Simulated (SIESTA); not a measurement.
# Energy of InSe along an even scaling of the cell

System: InSe (C2/m, 4 atoms in the cell).
Method: Kohn-Sham DFT of a periodic cell, PBEsol, PseudoDojo 0.4 standard, converted to PSML, no spin polarisation (SIESTA 5.4.2).

The 7 runs differ only in the geometry, by an even scaling of the cell at fixed fractional positions. The structure derives from a Materials Project entry.

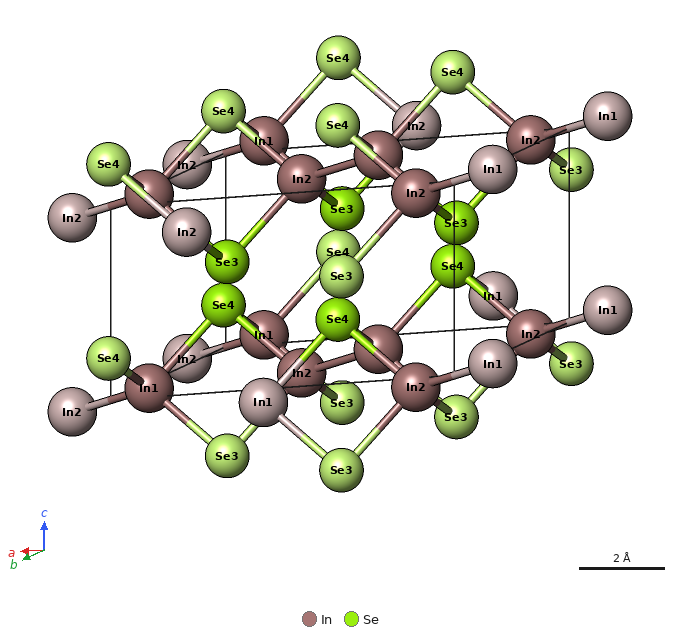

Figure 1. The structure of run 4 (ball-and-stick view of the cell 2 times as large as that of the calculation, set on its symmetry axes, seen at an oblique angle; neighbours outside the cell are drawn fainter; atoms are numbered from 1 in the order of the input). An atom can appear more than once, as a periodic image.

## Input of run 4
```
SystemName                      InSe
SystemLabel                     InSe
NumberOfSpecies                 2
NumberOfAtoms                   4
%block ChemicalSpeciesLabel
  1  49 In
  2  34 Se
%endblock ChemicalSpeciesLabel

LatticeConstant                 1.0 Ang
%block LatticeVectors
     5.8263928781    -2.0546489550     0.0000000000
     5.8263928781     2.0546489550     0.0000000000
    -1.7232330140     0.0000000000     4.7713478577
%endblock LatticeVectors
AtomicCoordinatesFormat         Fractional
%block AtomicCoordinatesAndAtomicSpecies
     0.8882032500     0.8882032500     0.0468413600  1  In
     0.1117967500     0.1117967500     0.9531586400  1  In
     0.6609275900     0.6609275900     0.6689556200  2  Se
     0.3390724100     0.3390724100     0.3310443800  2  Se
%endblock AtomicCoordinatesAndAtomicSpecies

%block kgrid.MonkhorstPack
    7   0   0  0.0
    0   7   0  0.0
    0   0   6  0.0
%endblock kgrid.MonkhorstPack
XC.Functional                   GGA
XC.Authors                      PBEsol
PAO.BasisSize                   DZP
PAO.EnergyShift                 0.003 Ry
Mesh.Cutoff                     500 Ry
OccupationFunction              FD
ElectronicTemperature           0.05 eV
MaxSCFIterations                120
SCF.MustConverge                false
SCF.Mixer.Method                Pulay
SCF.Mixer.Weight                0.25
SCF.Mixer.History               8
SCF.DM.Tolerance                5.0e-05
SCF.H.Tolerance                 1.0e-03 eV
WriteForces                     true
Charge.Mulliken                 end
%block PAO.Basis
  In 4
  n=5 0 2
    6.955 0.000
  n=5 1 2
    9.500 0.000
  n=4 2 2
    4.114 0.000
  n=5 2 1
    9.500
  Se 4
  n=4 0 2
    5.129 0.000
  n=4 1 2
    6.708 0.000
  n=3 2 2
    2.662 0.000
  n=4 2 1
    6.708
%endblock PAO.Basis
```

Command:
```bash
siesta < InSe.fdf > InSe.out 2>&1
```

Run 3 differs from it as follows:
```diff
-     5.8263928781    -2.0546489550     0.0000000000
-     5.8263928781     2.0546489550     0.0000000000
-    -1.7232330140     0.0000000000     4.7713478577
+     5.7872883920    -2.0408589492     0.0000000000
+     5.7872883920     2.0408589492     0.0000000000
+    -1.7116673433     0.0000000000     4.7393244240
```

## Results, with one run withheld

| run | volume per atom (Å³) | free energy per atom, from the lowest run given (meV) | pressure (GPa) | gap on the mesh (eV) |
| --- | --- | --- | --- | --- |
| 1 | 26.846 | 15.60 | 3.42 | 1.26 |
| 2 | 27.417 | 5.93 | 2.03 | 1.22 |
| 3 | 27.988 | ? | ? | ? |
| 4 | 28.559 | 0.00 | −0.27 | 1.15 |
| 5 | 29.131 | 2.73 | −1.23 | 1.11 |
| 6 | 29.702 | 8.68 | −2.08 | 1.06 |
| 7 | 30.273 | 17.52 | −2.85 | 1.01 |

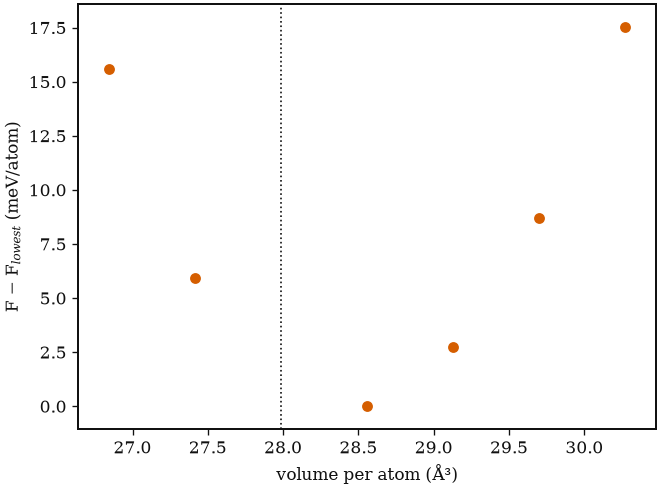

Figure 2. Free energy per atom of the runs given; the dotted line marks run 3.

Estimate the energy of run 3 from the others.

A cubic polynomial in V^(−2/3) (the Birch–Murnaghan form), fitted to the 6 runs given, misses them by at most 0.01 meV per atom. With x = V^(−2/3) − 0.10690 Å⁻², it reads F = 0.097437 − 919.24 x + 9.0041e+05 x² + 4.1382e+06 x³ (meV per atom). At run 3 it gives 0.91 meV per atom, and the run itself gives 0.91. The slope of the fit gives a pressure −dF/dV of 0.81 GPa there, and the run prints 0.82 GPa. The fit has its minimum at 28.408 Å³ per atom, where V d²F/dV² gives 52.4 GPa. Cell shape and fractional positions are held, so this is the stiffness under even scaling; the relaxed bulk modulus wasn't computed and can be far lower in a crystal of layers, chains or molecules like this one. The gap on the mesh goes, without turning, from 1.26 eV in run 1 to 1.01 eV in run 7; run 3 has 1.19 eV. These are gaps of this functional on this mesh, which can miss the band edges; they aren't the measured gap.

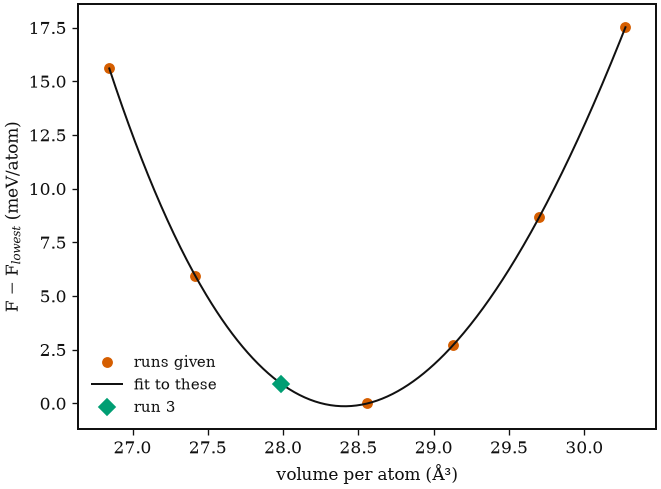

Figure 3. The fit and the withheld run.

## Some lines of the output (run 3)
```
[...]
outcell: Cell volume (Ang**3)        :    111.9527
stepf: Fermi-Dirac step function
siesta: Etot    =    -10198.612433
siesta: FreeEng =    -10198.612433
        iscf     Eharris(eV)        E_KS(eV)     FreeEng(eV)     dDmax    Ef(eV) dHmax(eV)
siesta: E_KS(eV) =           -10199.4183
siesta: E_KS - E_eggbox =    -10199.4183
siesta: Etot    =    -10199.418346
siesta: FreeEng =    -10199.418346
siesta:         Fermi =      -4.443863
siesta: Cell volume =        111.952694 Ang**3
    Orbital volume contribution        =           5.311537 eV
```

Notes: Points of doubt noted for this run: mulliken charges of long orbitals. With a small basis of atomic orbitals these values can differ much from converged plane-wave results.

Timing: 7 timed runs behind this (PBEsol single point; inputs of 4 atoms) took 1.7 to 2 min of wall time each (median 1.8 min), on one thread of Intel Xeon 6975P-C (Granite Rapids). The hosts were shared, so the times are rough.
